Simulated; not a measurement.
# Run report: SrTiO₃, geometry relaxation (part 1 of 2)

System: SrTiO₃ (Pm-3m, 5 atoms in the cell).
Method: DFT PBE+U, scalar-relativistic, plane waves, PAW, Ueff = 4 eV on Ti d, no spin polarisation.

The structure derives from an entry of the Crystallography Open Database.

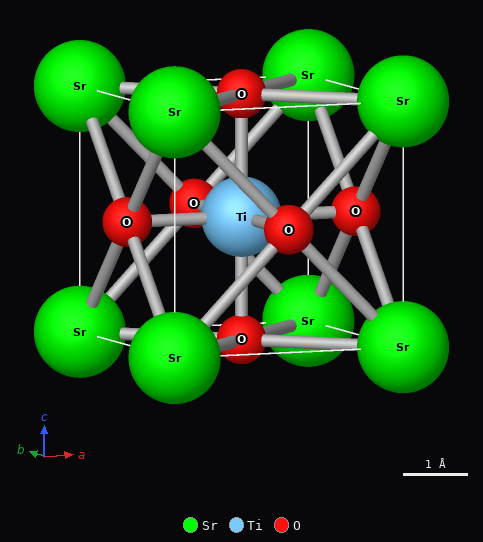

Figure 1. The starting structure (ball-and-stick view of the cell of the calculation, seen slightly off an axis). An atom can appear more than once, as a periodic image.

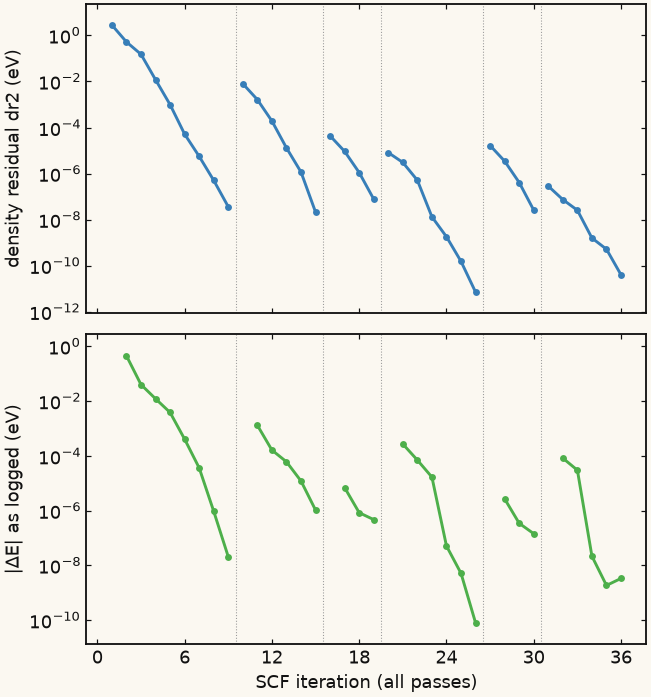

Figure 2. Convergence of the self-consistent field: density residual dr2 and size of the energy change against the SCF iteration. The dotted lines part the SCF passes of the relaxation: geometry steps, rejected trials and re-solves on a re-selected basis. The 6 passes take 4 to 9 iterations each, 36 in all.

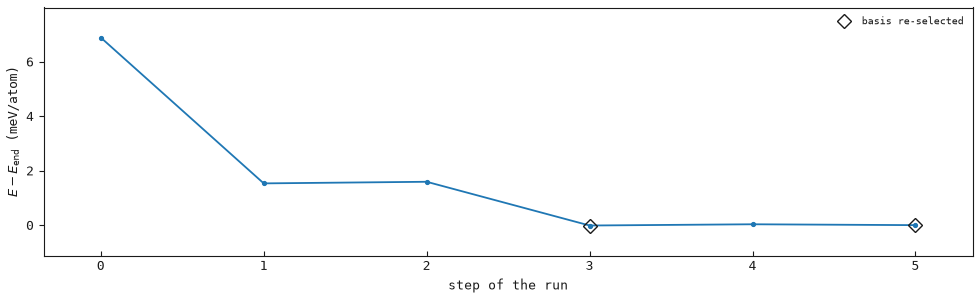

Figure 3. Progress of the relaxation, step by step (the first geometry is step 0 here and step 1 in the log).

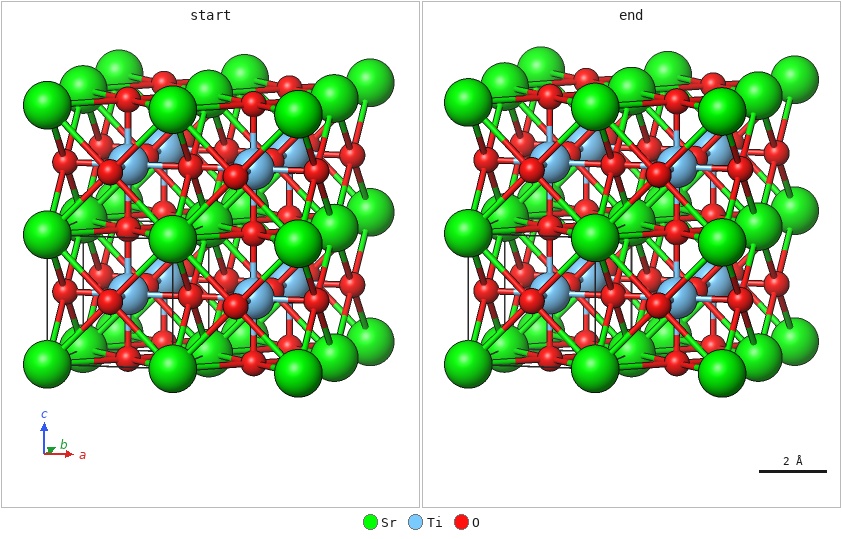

Figure 4. Before (left) and after (right) the relaxation, at one scale (ball-and-stick view of the cell of the calculation, repeated 2 × 2 × 2, seen slightly off an axis). The atoms keep their places relative to the cell (all moves are under 0.005 Å). The volume changes by +3.3 %, with a = b = c 3.905 → 3.947 Å (+1.1 %). Distances before and after: Sr1–O3 2.761 → 2.791 Å, Ti2–O3 1.952 → 1.974 Å. The space group stays Pm-3m (No. 221). The energy falls by 6.9 meV per atom in 3 geometry steps. All forces vanish by symmetry, so only the cell relaxes. The pressure goes from 5.82 to 0.01 GPa. The energy change given includes the shifts at the re-selections in mid-walk, which come without any move. A last SCF at the same geometry on a re-selected plane-wave basis shifts the energy by next to nothing (0.0 meV per atom). (Atoms are counted from 1 in the order of the input.)

The input that produced these results follows, with the program's output.

## Input
```yaml
crystal:
  lattice:
    - [3.905, 0.0, 0.0]
    - [0.0, 3.905, 0.0]
    - [0.0, 0.0, 3.905]
  atoms:
    - { symbol: Sr, position: [0.0, 0.0, 0.0] }
    - { symbol: Ti, position: [0.5, 0.5, 0.5] }
    - { symbol: O, position: [0.0, 0.5, 0.5] }
    - { symbol: O, position: [0.5, 0.0, 0.5] }
    - { symbol: O, position: [0.5, 0.5, 0.0] }
basis:
  ecutwfc: 420
kpoints:
  mp_grid: { grid: [8, 8, 8] }
hamiltonian:
  xc: pbe
  hubbard: { sites: [{ species: Ti, l: d, u_eff: 4.0 }] }
scf:
  occupations: { method: gaussian, width: 0.02 }
output:
  forces: true
  stress: true
  eigenvalues: true
relax:
  adjacent_minimum: "off"
  f_tol: 0.005
  max_steps: 80
  cell: { stress_tol: 0.05 }
```

Launch command:
```bash
dft run input.yaml --threads 2 --pin off --max-ram 5120MiB --backend cpu --events-out ev --progress --plain --runs-dir out
```

## What the program printed
```
Sr: projections on atomic orbitals take those of the free atom [Ar 3d10] 4s2 4p6 5s2, of charge +0.00 (hamiltonian.pseudopotentials.projection_atoms); the dataset's partial waves leave at most 2.8e-6 of an orbital's norm unspanned inside its sphere
Ti: projections on atomic orbitals take those of the free atom [Ne] 3s2 3p6 3d2 4s2, of charge +0.00 (hamiltonian.pseudopotentials.projection_atoms); the dataset's partial waves leave at most 4.1e-7 of an orbital's norm unspanned inside its sphere
O: projections on atomic orbitals take those of the free atom [He] 2s2 2p4, of charge +0.00 (hamiltonian.pseudopotentials.projection_atoms); the dataset's partial waves leave at most 1.9e-8 of an orbital's norm unspanned inside its sphere
Engine: dft, x86_64-unknown-linux-gnu
Pseudopotentials: kind: paw
Pseudopotential: Sr, paw, valence charge 10, recommended cutoff 420 eV (normal), Sr.paw
Pseudopotential: Ti, paw, valence charge 12, recommended cutoff 420 eV (normal), Ti.paw
Pseudopotential: O, paw, valence charge 6, recommended cutoff 420 eV (normal), O.paw
Functional definition: PBE
  parameter kappa = 0.804
  parameter beta = 0.06672455060314922
  exchange = pbe_x(kappa = kappa, mu = beta*pi^2/3)
  correlation = pbe_c(beta = beta)
Crystal: 5 atoms, lattice volume = 59.547 Å³
Basis set: ecut = 420 eV, 1189 PW (Γ), exchange–correlation on 54×54×54 points (8 copies of the dense FFT grid, shifted against one another)
Bands: 25, of which v1, the nominal top of the filled ones, is band 20 counted from 1 (19 counted from 0)
Symmetry: 48 space group operations
Space group: Pm-3m (ITA 221), of the structure as read, at distance tolerance 3.9e-5 Å
k-points: 35 of 512
Non-local potential: Sr, projectors of the file, l = 0: 3, l = 1: 2, l = 2: 2
Non-local potential: Ti, projectors of the file, l = 0: 3, l = 1: 2, l = 2: 3, l = 3: 1
Non-local potential: O, projectors of the file, l = 0: 2, l = 1: 2, l = 2: 1
PAW form: soft (Blöchl's): semilocal exchange-correlation on the pseudo side does not see the compensation charge
PAW one-centre angular grid: Sr, 110 points (default); XC on 64 Gauss nodes
PAW one-centre angular grid: Ti, 590 points (default); XC on 64 Gauss nodes
PAW one-centre angular grid: O, 110 points (default); XC on 64 Gauss nodes
Initial density: superposition of atomic densities (chi_scale 0.1, normalization cell, long waves kept (reshape's long-wave potential 0.00 eV rms))
Initial wavefunctions: pseudopotential atomic-orbital guess
Functional: x = pbe(κ = 0.804, μ = 0.2195149727645171), c = pbe(β = 0.06672455060314922)
SCF iter   1: F=—  HF=-7751.454771 eV  |F-HF|=—  |Δ(HF+E_count)|=         —  Δρ=6.28e-2  dr2=2.81e0  ethr=3.10e-3  ⟨swp⟩=7.6  Hψ=4722  notcnv=0
preconditioner: auto → Resta (q_TF=auto, 2.553 Å⁻¹)  ε∞=4.8  [insulator: Δε(μ)=3.358 eV  Ē_g=13.505 eV  σ=0.020 eV  W_gap=1.00  n_scr=18 (ndim 8)  ℏωp=26.4 eV  f_vac=0.000  D(μ)=0.00/eV (n_scr^D=0)  ε∞_Penn≈4.8]
SCF iter   2: F=—  HF=-7751.003093 eV  |F-HF|=—  |Δ(HF+E_count)|=   4.52e-1  Δρ=3.53e-2  dr2=5.20e-1  ethr=3.10e-3  ⟨swp⟩=2.9  Hψ=2007  notcnv=0  defer=35
SCF iter   3: F=—  HF=-7750.962926 eV  |F-HF|=—  |Δ(HF+E_count)|=   4.02e-2  Δρ=1.57e-2  dr2=1.51e-1  ethr=1.30e-3  ⟨swp⟩=2.4  Hψ=1390  notcnv=0  defer=35
SCF iter   4: F=—  HF=-7750.975091 eV  |F-HF|=—  |Δ(HF+E_count)|=   1.22e-2  Δρ=5.46e-3  dr2=1.19e-2  ethr=3.77e-4  ⟨swp⟩=2.3  Hψ=1551  notcnv=0  defer=35
SCF iter   5: F=—  HF=-7750.978944 eV  |F-HF|=—  |Δ(HF+E_count)|=   3.85e-3  Δρ=1.40e-3  dr2=9.84e-4  ethr=2.97e-5  ⟨swp⟩=2.2  Hψ=1430  notcnv=0  defer=35
SCF iter   6: F=—  HF=-7750.979352 eV  |F-HF|=—  |Δ(HF+E_count)|=   4.08e-4  Δρ=3.05e-4  dr2=5.16e-5  ethr=2.46e-6  ⟨swp⟩=2.0  Hψ=1183  notcnv=0  defer=35
SCF iter   7: F=—  HF=-7750.979388 eV  |F-HF|=—  |Δ(HF+E_count)|=   3.64e-5  Δρ=8.18e-5  dr2=5.61e-6  ethr=1.29e-7  ⟨swp⟩=2.0  Hψ=1383  notcnv=0  defer=35
SCF iter   8: F=—  HF=-7750.979389 eV  |F-HF|=—  |Δ(HF+E_count)|=   9.46e-7  Δρ=2.67e-5  dr2=5.08e-7  ethr=1.40e-8  ⟨swp⟩=2.9  Hψ=1685  notcnv=0  defer=35
SCF iter   9: F=-7750.979389 eV  HF=-7750.979389 eV  |F-HF|=2.11e-8  |Δ(HF+E_count)|=   2.07e-8  Δρ=7.42e-6  dr2=3.64e-8  ethr=2.50e-10  ⟨swp⟩=11.1  Hψ=4112  notcnv=0
SCF 1 converged in 9 iterations: F = -7750.979389 eV  dr2 = 3.64e-8
  greatest PAW one-centre occupation: 0.999 electrons in one spin orbital (limit 2), on the Ti atom at site 1 (counted from 0), in its partial waves of l = 0
relax step   1: F+E_penalty+E_count = -7750.97938912 eV  Δ(F+E_penalty+E_count) = +0.000e0 eV  max|allowed force component| = 9.193e-29 eV/Å  Δτ_max = 0.0000 Å  P = +5.824 GPa  Ω = 59.547 Å³  (9 SCF iters, dr2 threshold 1.00e-7 eV, accepted)
Crystal: 5 atoms, lattice volume = 61.277 Å³
Basis set: ecut = 420 eV, 1213 PW (Γ), exchange–correlation on 54×54×54 points (8 copies of the dense FFT grid, shifted against one another)
Initial density: handed on by an earlier stage of this run
Initial wavefunctions: those handed on with the density
iter 1 solved again at ethr=1.85e-5 eV; its pass at ethr=3.10e-3 eV (dr2=7.40e-3 eV) is discarded
SCF iter   1: F=—  HF=-7751.007554 eV  |F-HF|=—  |Δ(HF+E_count)|=         —  Δρ=4.09e-3  dr2=7.97e-3  ethr=1.85e-5  ⟨swp⟩=2.0  Hψ=4985  notcnv=0
preconditioner: auto → Resta (q_TF=auto, 2.541 Å⁻¹)  ε∞=5.6  [insulator: Δε(μ)=2.260 eV  Ē_g=12.127 eV  σ=0.020 eV  W_gap=1.00  n_scr=18 (ndim 8)  ℏωp=26.0 eV  f_vac=0.000  D(μ)=0.00/eV (n_scr^D=0)  ε∞_Penn≈5.6]
SCF iter   2: F=—  HF=-7751.006242 eV  |F-HF|=—  |Δ(HF+E_count)|=   1.31e-3  Δρ=1.79e-3  dr2=1.63e-3  ethr=1.85e-5  ⟨swp⟩=2.1  Hψ=1573  notcnv=0
SCF iter   3: F=—  HF=-7751.006080 eV  |F-HF|=—  |Δ(HF+E_count)|=   1.63e-4  Δρ=7.11e-4  dr2=1.92e-4  ethr=4.07e-6  ⟨swp⟩=2.4  Hψ=1454  notcnv=0
SCF iter   4: F=—  HF=-7751.006140 eV  |F-HF|=—  |Δ(HF+E_count)|=   6.09e-5  Δρ=1.63e-4  dr2=1.31e-5  ethr=4.80e-7  ⟨swp⟩=2.8  Hψ=1648  notcnv=0
SCF iter   5: F=—  HF=-7751.006153 eV  |F-HF|=—  |Δ(HF+E_count)|=   1.21e-5  Δρ=4.89e-5  dr2=1.17e-6  ethr=3.28e-8  ⟨swp⟩=2.1  Hψ=1377  notcnv=0
SCF iter   6: F=-7751.006154 eV  HF=-7751.006154 eV  |F-HF|=3.00e-8  |Δ(HF+E_count)|=   1.05e-6  Δρ=5.61e-6  dr2=2.13e-8  ethr=1.25e-9  ⟨swp⟩=6.1  Hψ=3841  notcnv=0
SCF 2 converged in 6 iterations: F = -7751.006154 eV  dr2 = 2.13e-8
relax step   2: F+E_penalty+E_count = -7751.00615359 eV  Δ(F+E_penalty+E_count) = -2.676e-2 eV  max|allowed force component| = 4.884e-30 eV/Å  Δτ_max = 0.0000 Å  P = +0.407 GPa  Ω = 61.277 Å³  energy of the carried Pulay correction = -6.198e-3 eV  (6 SCF iters, dr2 threshold 5.00e-7 eV, accepted)
Crystal: 5 atoms, lattice volume = 61.411 Å³
iter 1 solved again at ethr=1.21e-7 eV; its pass at ethr=3.10e-3 eV (dr2=4.85e-5 eV) is discarded
SCF iter   1: F=—  HF=-7751.005865 eV  |F-HF|=—  |Δ(HF+E_count)|=         —  Δρ=3.02e-4  dr2=4.36e-5  ethr=1.21e-7  ⟨swp⟩=2.1  Hψ=4561  notcnv=0
preconditioner: auto → Resta (q_TF=auto, 2.540 Å⁻¹)  ε∞=5.6  [insulator: Δε(μ)=2.297 eV  Ē_g=12.135 eV  σ=0.020 eV  W_gap=1.00  n_scr=18 (ndim 8)  ℏωp=26.0 eV  f_vac=0.000  D(μ)=0.00/eV (n_scr^D=0)  ε∞_Penn≈5.6]
SCF iter   2: F=—  HF=-7751.005858 eV  |F-HF|=—  |Δ(HF+E_count)|=   6.93e-6  Δρ=1.34e-4  dr2=9.20e-6  ethr=1.09e-7  ⟨swp⟩=2.0  Hψ=1395  notcnv=0
SCF iter   3: F=—  HF=-7751.005858 eV  |F-HF|=—  |Δ(HF+E_count)|=   8.43e-7  Δρ=5.34e-5  dr2=1.11e-6  ethr=2.30e-8  ⟨swp⟩=2.5  Hψ=1481  notcnv=0
SCF iter   4: F=-7751.005858 eV  HF=-7751.005858 eV  |F-HF|=7.23e-8  |Δ(HF+E_count)|=   4.70e-7  Δρ=1.22e-5  dr2=7.78e-8  ethr=1.04e-9  ⟨swp⟩=5.9  Hψ=3566  notcnv=0
SCF 3 converged in 4 iterations: F = -7751.005858 eV  dr2 = 7.78e-8
relax step   3: F+E_penalty+E_count = -7751.00585809 eV  Δ(F+E_penalty+E_count) = +2.955e-4 eV  max|allowed force component| = 4.759e-30 eV/Å  Δτ_max = 0.0000 Å  P = +0.018 GPa  Ω = 61.411 Å³  energy of the carried Pulay correction = -6.671e-3 eV  (4 SCF iters, dr2 threshold 4.14e-7 eV, accepted)
Initial wavefunctions: pseudopotential atomic-orbital guess (no wavefunctions were taken with the density)
iter 1 solved again at ethr=3.77e-7 eV; its pass at ethr=3.10e-3 eV (dr2=1.51e-4 eV) is discarded
```
